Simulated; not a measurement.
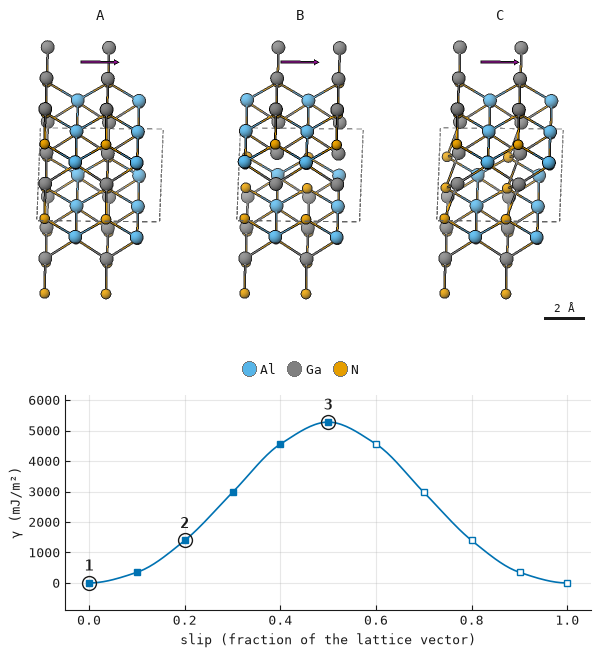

A scan of solid AlGaN₂ (P-4m2): the crystal above a cut along the (0 0 1) plane of the conventional cell (between a plane of N below and one of Ga above, 1.16 Å apart) is slid rigidly by fractions of an in-plane lattice vector 3.14 Å long (a generalised stacking fault). One cut stands in each cell, which starts 8.8 Å high; nothing is relaxed, and the dashed outline marks the cut, the arrow on top the direction of slip. The frames are shuffled; the numbered points of the plot belong to them. Hollow markers are points alike by symmetry, not computed again. The picture is a ball-and-stick view of the layers on both sides of the cut, seen obliquely from above.

These are results of DFT r2SCAN, scalar-relativistic, plane waves, PAW, not measurements. (plane-wave cutoff 500 eV; k-point mesh 7 × 7 × 3; occupations gaussian; smearing width 0.05 eV; no spin polarisation). Energies (free energies at the smearing named) are counted from the cell as listed in its source, which wasn't relaxed.

Question: Which frame belongs to which numbered point?

Answer: Point 1 is frame A (the slip 0.00, 0 mJ/m²); 2 is frame C (the slip 0.20, 1395 mJ/m²); 3 is frame B (the slip 0.50, 5278 mJ/m²). The curve starts and ends at zero, since a full lattice vector restores the crystal. Its highest computed point is 5278 mJ/m² at slip 0.50, which the unstable stacking-fault energy of this rigid path equals or slightly exceeds. No local minimum shows among the points, so there is no metastable fault on this line. The path is symmetric about half-way. Relaxation across the fault would lower the values.

Run times: 6 of the runs behind this (r2SCAN single point; inputs of 8 atoms) took 8.1 to 18 s of wall time each (median 17 s), on 2 threads of Arm Neoverse V1 or Arm Neoverse V2. Launch command: `dft run input.yaml --threads 2 --pin off --max-ram 5120MiB --backend cpu --events-out ev --progress --plain --runs-dir out`. The hosts were shared, so the times are rough. The program was a development build.
